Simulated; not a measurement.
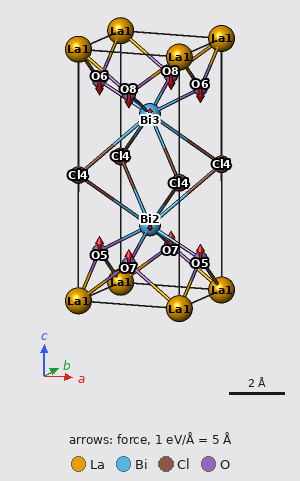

Starting geometry of crystalline LaBi$_{2}$ClO$_{4}$ (built on the database structure type) with the computed forces as red arrows. The picture is a ball-and-stick view of the cell of the calculation, seen slightly off an axis.

Method: DFT, PBE-D3(BJ), plane waves, PAW. Set-up: plane-wave cutoff 420 eV; k-point mesh 6 × 6 × 4; occupations fermi dirac; smearing width 0.02 eV; no spin polarisation; cell and atoms relaxed; force threshold 0.005 eV/Å.

Is this structure relaxed? If not, where do the atoms go?

Answer. It isn't relaxed: the largest force vector, on O atoms, is 0.11 eV/Å. The final displacements follow the starting forces only in part (cosine between the two patterns 0.44). The energy falls by 7.7 meV per atom in 5 accepted moves (7 points after the start). The largest force component goes from 0.11 to 0.0043 eV/Å. The pressure goes from −2.28 to 0.00 GPa. The SCF was repeated twice at an unchanged geometry on a basis and grid sized afresh for the cell, which shifted the energy by 1.3 meV per atom at most. The largest moves relative to the cell, 0.081 Å, are those of Bi2 and Bi3. Bi3 goes along −c. By element the largest moves are Bi 0.081 Å, O 0.051 Å. Cl and La stay in place. Cell: a = b 3.989 → 3.959 Å (−0.8 %), c 9.333 → 9.038 Å (−3.2 %). Volume −4.6 %. Among the contacts that change: Bi2–Cl4 3.498 → 3.396 Å, Bi2–O5 2.273 → 2.257 Å, La1–O5 2.501 → 2.491 Å. The space group stays P4/mmm (No. 123).

Timing: the PBE-D3(BJ) relaxation behind this (8 atoms in its input) needed 14 s of wall time on 4 threads of Intel Xeon 6975P-C (Granite Rapids), with a peak memory of 0.69 GiB. Command: `dft run input.yaml --threads 4 --pin off --max-ram 7372MiB --backend cpu --events-out ev --progress --plain --runs-dir out`. The host was shared, and the program was a development build.
